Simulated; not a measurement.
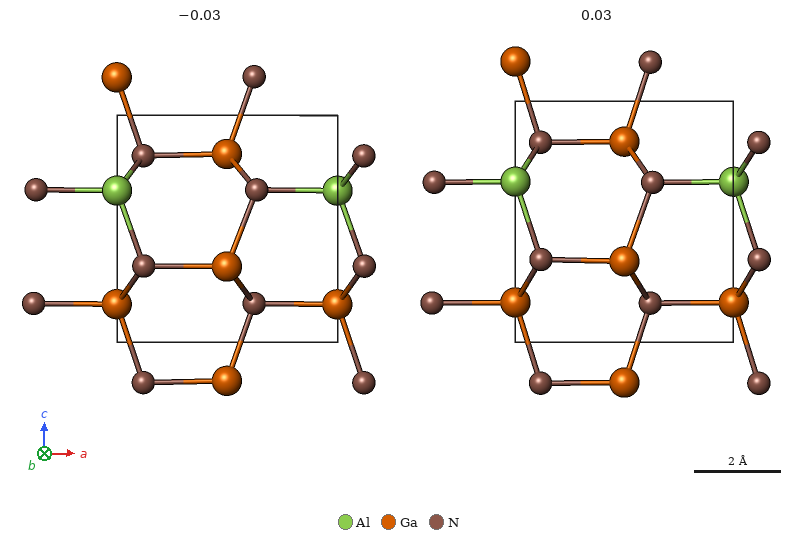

Solid AlGa3N4 (set up in Pm), under uniaxial strain along c (a, b and atoms relaxed), with energies (extrapolated to zero smearing) counted from the relaxed crystal, which is the row at zero. The picture shows the first and the last member. Style: ball-and-stick. Shown: the cell of the calculation, along the b axis.

Computed with an electronic-structure code: DFT PBEsol, scalar-relativistic, plane waves, PAW. (plane-wave cutoff 420 eV; k-point mesh 6 × 8 × 6; occupations gaussian; smearing width 0.02 eV; no spin polarisation; force threshold 0.008 eV/Å)

```csv
strain,energy (meV/atom),a (Å),b (Å),c (Å),band gap (eV)
−0.03,9.21,5.166,3.199,5.314,2.30
−0.015,?,?,?,?,?
0.0,0.00,5.142,3.165,5.478,2.36
0.015,2.31,5.129,3.150,5.561,2.27
0.03,9.10,5.114,3.137,5.643,2.17
```

Question: Fill in the missing row.

Answer: A parabola through three neighbouring rows (−0.03, 0.0, 0.015) gives, with Lagrange weights, (0.3333)(9.21) + (1.0000)(0.00) + (−0.3333)(2.31) = 2.30 meV/atom. The calculation gives 2.30 meV/atom (a = 5.155 Å, b = 3.181 Å, c = 5.396 Å). The estimate is right to the digits shown. For the gap a parabola through the rows −0.03, 0.0, 0.015 gives 2.37 eV, and the calculation 2.35 eV (semilocal gaps, lower than measured ones as a rule). From the first member to the last: Al–N 1.876 → 1.919 Å, Ga–N 1.940 → 1.982 Å, Ga–N 1.920 → 1.958 Å.

The whole series:

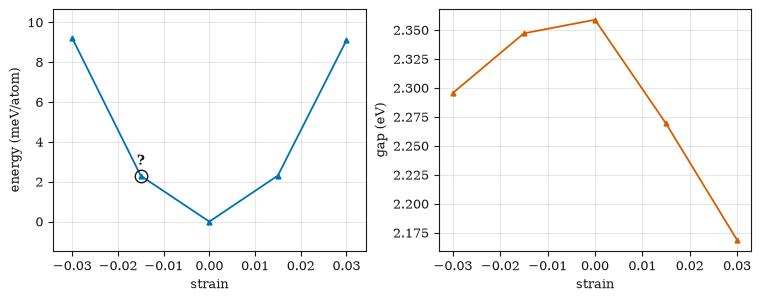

Whether another phase lies lower wasn't checked.

Wall times with 8 atoms in the input, where recorded: PBEsol single point, 10 s on 2 threads of Intel Xeon Platinum 8375C (Ice Lake); PBEsol cell relaxation (4 runs), 94 s to 2.5 min each on 2 threads of Intel Xeon Platinum 8259CL (Skylake/Cascade Lake). Launch command: `dft run input.yaml --threads 2 --pin off --max-ram 5120MiB --backend cpu --events-out ev --progress --plain --runs-dir out`. Each time covers all that its run computed. The hosts were shared with other jobs. The program was a development build.
